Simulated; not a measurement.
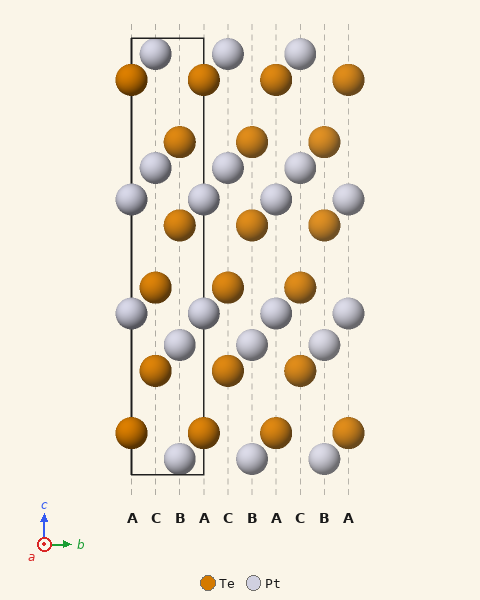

Projection along an edge of the hexagonal mesh, stacking direction c upwards. The dashed lines mark the three columns A (0, 0), B (1/3, 2/3) and C (2/3, 1/3). The sequence starts with the first layer at or above the cell's origin.

System TePt; source of the atomic positions: the input geometry of an electronic-structure calculation (not necessarily at equilibrium).

Q: Give the sequence of layers in one repeat, with element and column.

A: Pt(B) – Te(A) – Te(C) – Pt(B) – Pt(A) – Te(C) – Te(B) – Pt(A) – Pt(C) – Te(B) – Te(A) – Pt(C) (twelve layers in 20.77 Å).

Heights of the layers:

```csv
layer,atoms (column),height (Å),to next (Å)
1,Pt(B),0.75,1.23
2,Te(A),1.98,2.96
3,Te(C),4.94,1.23
4,Pt(B),6.17,1.50
5,Pt(A),7.67,1.23
6,Te(C),8.90,2.96
7,Te(B),11.86,1.23
8,Pt(A),13.10,1.50
9,Pt(C),14.59,1.23
10,Te(B),15.83,2.96
11,Te(A),18.79,1.23
12,Pt(C),20.02,1.50
```

Cost: the run behind this (4 atoms in its input) took 8.4 min on one thread of Arm Neoverse V1, with a peak memory of 1.7 GiB. The host was shared, and the program was a development build.
